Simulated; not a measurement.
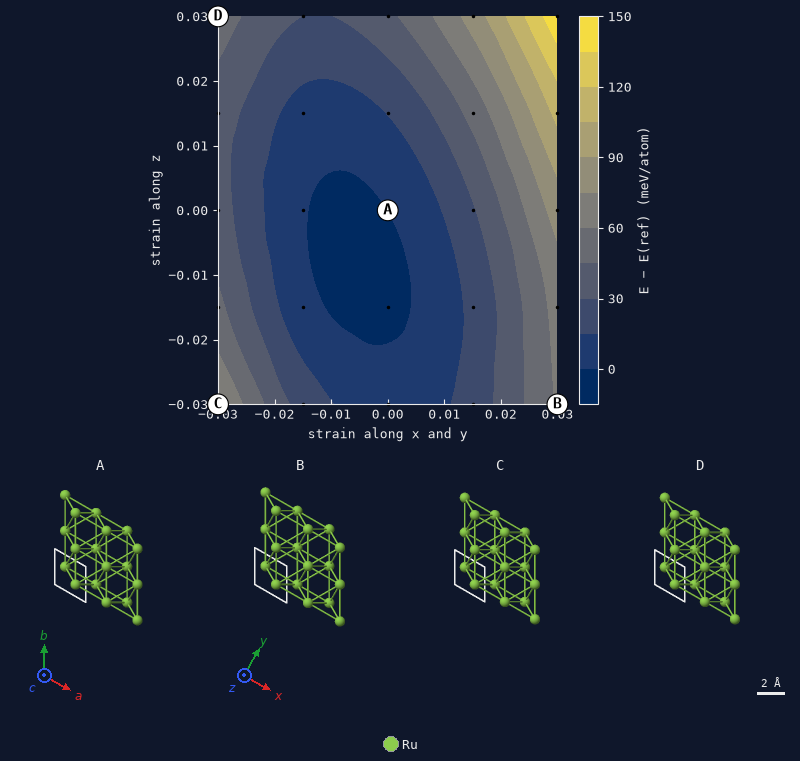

Energy scan for a crystal of Ru (P6_3/mmc), in which the cell is strained equally along x and y and separately along z, with the atoms kept at their fractional coordinates. x, y and z are the Cartesian axes of the input. The map is interpolated between the computed points (dots). The lettered frames are marked on it. A ball-and-stick model of the cell of the calculation, repeated 3 × 3 × 2 with one cell outlined, seen along the c axis.

Method: DFT PBEsol, scalar-relativistic, plane waves, PAW. (plane-wave cutoff 420 eV; k-point mesh 24 × 24 × 12; occupations gaussian; smearing width 0.15 eV; no spin polarisation). Energies (free energies at the smearing named) are counted from the cell as listed in its source, which wasn't relaxed.

Question: What does the map show?

Answer: In pairs of (strain along x and y; strain along z): the lowest computed point lies at (0.000, −0.015) (−3.0 meV/atom), the highest at (0.030, 0.030) (145.8 meV/atom). The valley is tilted: raising the in-plane strain is made harder by raising the strain along z. Over the ranges scanned the energy rises more along the first axis, the in-plane strain. The pressure runs from −28.8 GPa at (0.030, 0.030) to 29.9 GPa at (−0.030, −0.030). The frames lie at A (0.000, 0.000): 0.0 meV/atom, B (0.030, −0.030): 61.3 meV/atom, C (−0.030, −0.030): 76.2 meV/atom, D (−0.030, 0.030): 51.6 meV/atom.

Time and hardware: 25 of the runs behind this (PBEsol single point; inputs of 2 atoms) needed 8.4 to 20 s of wall time each (median 18 s), on one thread of Arm Neoverse V2 or Intel Xeon at 2.5 GHz (Skylake/Cascade Lake). Launch command: `dft run input.yaml --threads 1 --pin off --max-ram 2560MiB --backend cpu --events-out ev --progress --plain --runs-dir out`. The hosts were shared, and the program was a development build.
